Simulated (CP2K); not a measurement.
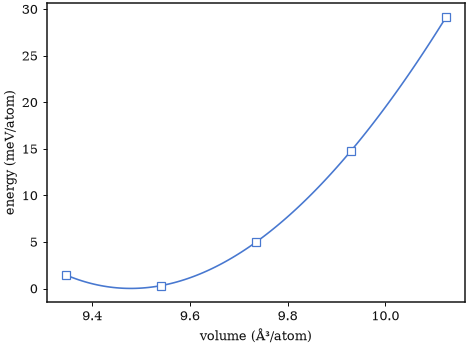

The figure shows the energy against volume.

Calculation (CP2K 2026.2): DFT in Gaussian orbitals with a plane-wave density, no spin polarisation; energies at scaled volumes of the given cell, shape and fractions fixed, counted from the fit's minimum, third-order Birch-Murnaghan fit. Level: r2SCAN.

Q: For which of these solids was it computed?
A. PbSe, Fm-3m (No. 225)
B. AlRu, Pm-3m (No. 221)
C. HfN, Fm-3m (No. 225)
D. GaN, Fm-3m (No. 225)

A: D, GaN: energy from 0.30 meV/atom to 29.16 meV/atom, V0 9.479 Å³/atom, B0 242 GPa. The others give: PbSe, energy from 0.00 meV/atom to 19.17 meV/atom, V0 28.7 Å³/atom, B0 51.5 GPa; HfN, energy from 0.06 meV/atom to 54.98 meV/atom, V0 11.28 Å³/atom, B0 285 GPa; AlRu, energy from 0.18 meV/atom to 60.03 meV/atom, V0 13.59 Å³/atom, B0 222 GPa.

For PbSe, limits of the calculation: spin-orbit coupling left out, heavy elements.

Timing: 4 timed runs behind this (r2SCAN equation of state; inputs of 2 atoms) needed 7.5 to 43 min of wall time each, on one thread of various Arm Neoverse and Intel Xeon processors. The hosts were shared with other jobs, which can slow a run.
